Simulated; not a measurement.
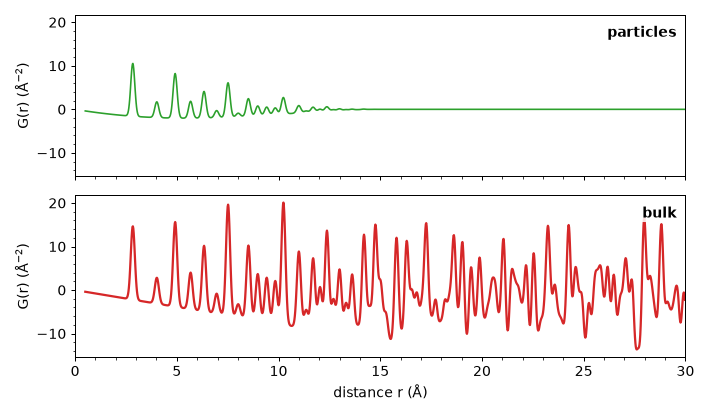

The curve is a calculated X-ray PDF: distances of the static structure, each pair weighted by the product of the atomic numbers (X-ray weights at Q = 0), broadened by Gaussians with σ = 0.10 Å, for spherical particles of Al with the bulk structure: the bulk G(r) is multiplied by the envelope of a sphere of diameter D, 1 − 3r/2D + r³/2D³, with no surface relaxation. The number density is 0.0618 atoms per Å³. It is based on the end point of a relaxation with the program, DFT, PBEsol, plane waves (420 eV) with PAW, scalar-relativistic.

> How large are the particles?

About 15 Å (1.5 nm): the signal is half of the bulk amplitude at r ≈ 5.2 Å and vanishes at r = D, fading from view somewhat earlier.

> Roughly how many atoms does one particle hold?

About 110 (number density 0.0618 Å⁻³ times πD³/6).

Timing: a run of the PBEsol relaxation behind this needed 0.58 s of wall time on 4 threads (processor not recorded). The program was a development build.
